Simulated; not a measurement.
System: AlGaN₂ (space group P3m1).

Computed with an electronic-structure code: plane-wave DFT, no spin polarisation; energies at scaled volumes of the given cell, shape and fractions fixed, counted from the fit's minimum, third-order Birch-Murnaghan fit. All runs: no spin polarisation.

| setting | value |
| --- | --- |
| k mesh | 10×10×5 |
| occupations | Fermi–Dirac |
| smearing width | 0.05 eV |
| potentials | built-in PAW |

Settings that differ: LDA: density cutoff 1680 eV, wave cutoff 420 eV; r2SCAN: density cutoff 2000 eV, wave cutoff 500 eV; PBEsol: density cutoff 1680 eV, wave cutoff 420 eV.

Predict the energy against volume, with one curve for each functional. The cases: LDA; r2SCAN; PBEsol.

The fitted equilibrium volumes, smallest first, are LDA 10.643, r2SCAN 10.895, PBEsol 10.926 Å³/atom. The fitted bulk moduli, smallest first, are PBEsol 195.3, r2SCAN 204.5, LDA 207.0 GPa.

LDA:
```tsv
volume (Å³/atom)	energy (meV/atom)
10.26	9.38
10.48	1.65
10.70	0.19
10.92	4.33
11.14	13.63
11.35	27.43
11.57	45.39
```

r2SCAN:
```tsv
volume (Å³/atom)	energy (meV/atom)
10.26	25.99
10.48	10.77
10.70	2.34
10.92	0.03
11.14	3.25
11.35	11.47
11.57	24.21
```

PBEsol:
```tsv
volume (Å³/atom)	energy (meV/atom)
10.26	27.35
10.48	11.89
10.70	2.99
10.92	-0.02
11.14	2.39
11.35	9.56
11.57	21.12
```

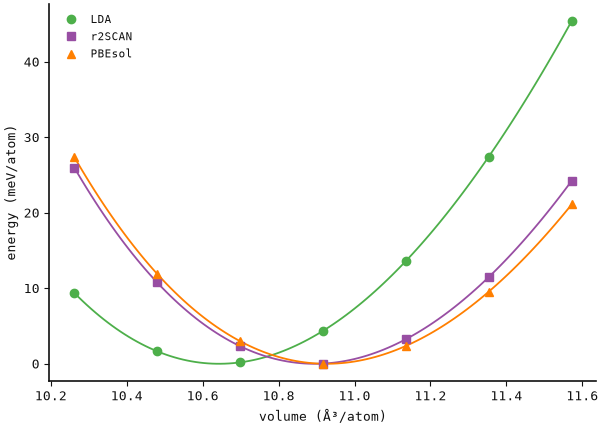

Limits of the calculation: the atomic fractions, and in a volume scan the shape, are frozen while scaling, which makes layered, chain and framework solids too stiff.

Wall time of the runs with 4 atoms in the input: LDA single point (7 runs), 2.4 to 3.8 s each; PBEsol single point (7 runs), 2.4 to 3.5 s each; r2SCAN single point (7 runs), 5 to 6.4 s each; LDA equation of state, 19 s; PBEsol equation of state, 20 s; r2SCAN equation of state, 40 s. They ran on one thread of Intel Xeon at 2.3 GHz. Each time covers all that its run computed. The hosts were shared with other jobs. The program was a development build.
